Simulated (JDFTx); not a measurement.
**A series of single points on Be**

System: Be (Im-3m, 1 atom in the cell).
Method: Kohn-Sham DFT of a periodic cell, PBE, PseudoDojo-SR-PBE-0.5-standard, no spin polarisation (JDFTx 1.7.0 (patched build)).

The 7 runs differ only in the geometry, by an even scaling of the cell at fixed fractional positions. The structure derives from a Materials Project entry.

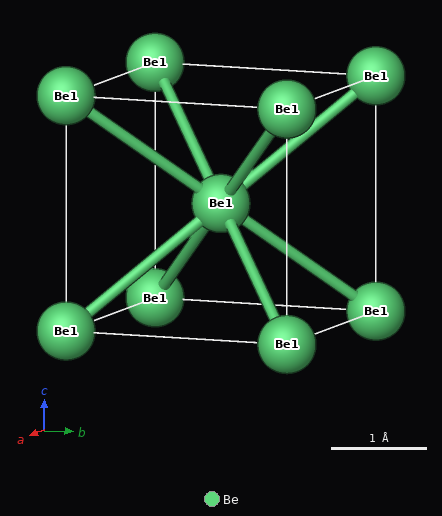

Figure 1. The structure of run 4 (ball-and-stick view of the cell 2 times as large as that of the calculation, set on its symmetry axes, seen slightly off an axis; atoms are numbered from 1 in the order of the input).

**Input of run 4**
```
lattice \
   -2.3680553990     2.3680553990     2.3680553990 \
    2.3680553990    -2.3680553990     2.3680553990 \
    2.3680553990     2.3680553990    -2.3680553990
coords-type Lattice
ion Be     0.0000000000     0.0000000000     0.0000000000 1

ion-species pseudo/Be.upf
elec-cutoff 44
elec-ex-corr gga-PBE
kpoint-folding 15 15 15
elec-smearing Fermi 0.0018374661
elec-n-bands 7
electronic-SCF nIterations 100 energyDiffThreshold 1e-08
electronic-minimize nIterations 30 energyDiffThreshold 1e-7
forces-output-coords Cartesian

dump-name run.$VAR
dump End Ecomponents EigStats BandEigs Kpoints Forces Stress
```

Command:
```bash
jdftx -c 1 -i Be.in -o Be.out
```

Run 2 differs from it as follows:
```diff
-   -2.3680553990     2.3680553990     2.3680553990 \
-    2.3680553990    -2.3680553990     2.3680553990 \
-    2.3680553990     2.3680553990    -2.3680553990
+   -2.3360507271     2.3360507271     2.3360507271 \
+    2.3360507271    -2.3360507271     2.3360507271 \
+    2.3360507271     2.3360507271    -2.3360507271
```

**Results, with one run withheld**

| run | volume per atom (Å³) | free energy per atom, from the lowest run given (meV) | pressure (GPa) |
| --- | --- | --- | --- |
| 1 | 7.399 | 12.27 | 8.61 |
| 2 | 7.556 | ? | ? |
| 3 | 7.714 | 1.33 | 2.65 |
| 4 | 7.871 | 0.00 | 0.04 |
| 5 | 8.029 | 1.12 | −2.35 |
| 6 | 8.186 | 4.49 | −4.55 |
| 7 | 8.343 | 9.93 | −6.56 |

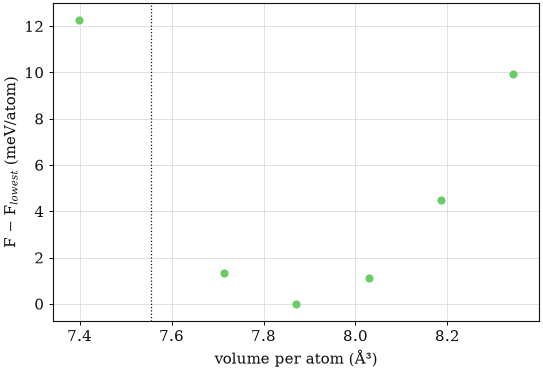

Figure 2. Free energy per atom of the runs given; the dotted line marks run 2.

Estimate the energy of run 2 from the others.

A cubic polynomial in V^(−2/3) (the Birch–Murnaghan form), fitted to the 6 runs given, misses them by under 0.01 meV per atom. With x = V^(−2/3) − 0.25182 Å⁻², it reads F = 0.063892 − 172.34 x + 1.0851e+05 x² − 1.682e+05 x³ (meV per atom). At run 2 it gives 5.36 meV per atom, and the run itself gives 5.35. The slope of the fit gives a pressure −dF/dV of 5.53 GPa there, and the run prints 5.50 GPa. The fit has its minimum at 7.876 Å³ per atom, where V d²F/dV² gives 125 GPa: the bulk modulus at this level, since symmetry fixes the shape and the positions.

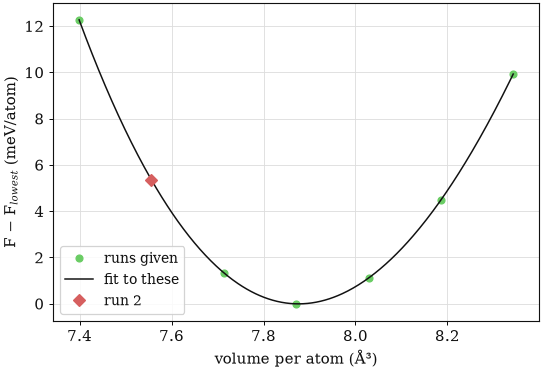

Figure 3. The fit and the withheld run.

**Some lines of the output (run 2)**
```
[...]
unit cell volume = 50.9926
     Etot =      -13.9508423807732207
        F =      -13.9508813845031661
	HOMO-LUMO gap: +0.004392
	Optical gap  : +0.069011 at state 87 ( [ +0.133333 -0.400000 -0.400000 ] spin 0 )
```

Timing: 7 timed runs behind this (PBE equation of state) took 10 to 17 s of wall time each (median 16 s), on one thread of Arm Neoverse V2. The hosts were shared with other jobs.
